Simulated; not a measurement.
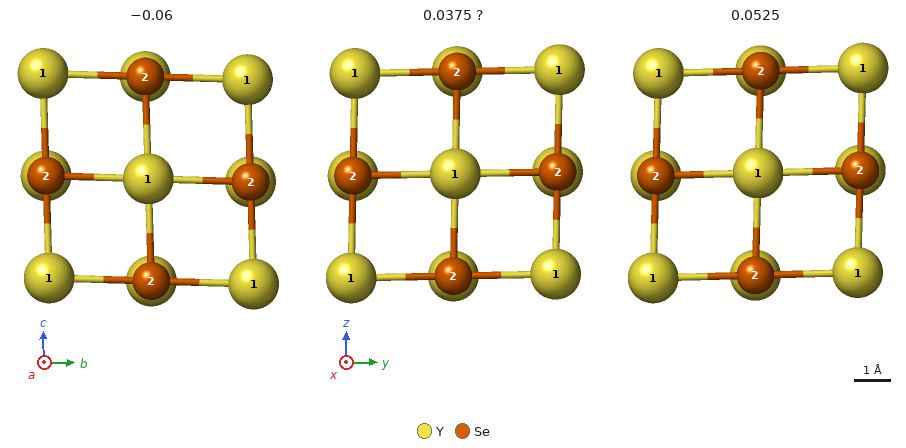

A scan of a crystal of YSe (Fm-3m): the cell is strained in shear in the yz plane, with the atoms kept at their fractional coordinates. x, y and z are the Cartesian axes of the input. A ball-and-stick model of the conventional cell (4 times the calculation's cell), seen along the a axis. Lengths and directions refer to the drawn axes.

Computed with DFT PBEsol, scalar-relativistic, plane waves, PAW. Settings: plane-wave cutoff 420 eV; k-point mesh 14 × 14 × 14; occupations gaussian; smearing width 0.15 eV; no spin polarisation. Energies (free energies at the smearing named) are counted from the cell as listed in its source, which wasn't relaxed.

```
engineering shear strain  energy change (meV/atom)
                 −0.0600                      3.39
                 −0.0300                      0.80
                  0.0000                      0.00
                  0.0075                      0.05
                  0.0150                      0.20
                  0.0225                      0.45
                  0.0375                         ?
                  0.0450                      1.84
                  0.0525                      2.54
```

One row is withheld. What is its energy?

Answer. A straight line between the two neighbours gives 1.38 meV/atom. A cubic through the four nearest rows (0.0150, 0.0225, 0.0450, 0.0525) gives, with Lagrange weights, (−0.2000)(0.20) + (0.5000)(0.45) + (1.0000)(1.84) + (−0.3000)(2.54) = 1.26 meV/atom. The calculation gives 1.26 meV/atom, so the cubic is right to the digits shown and the straight line 0.12 meV/atom too high, as the curve bends upwards here.

The whole profile:

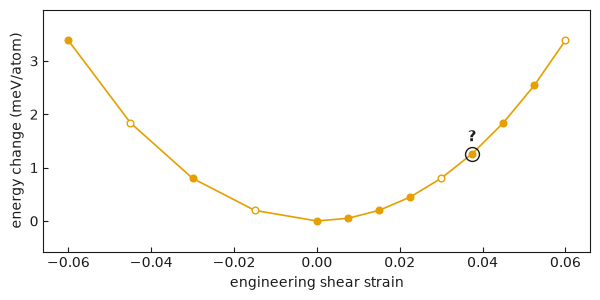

Cost: 9 of the runs behind this (PBEsol single point; inputs of 2 atoms) took 5.6 to 24 s of wall time each (median 17 s), on one thread of Arm Neoverse V1 or Arm Neoverse V2. Launch command: `dft run input.yaml --threads 1 --pin off --max-ram 2560MiB --backend cpu --events-out ev --progress --plain --runs-dir out`. The hosts were shared, and the program was a development build.
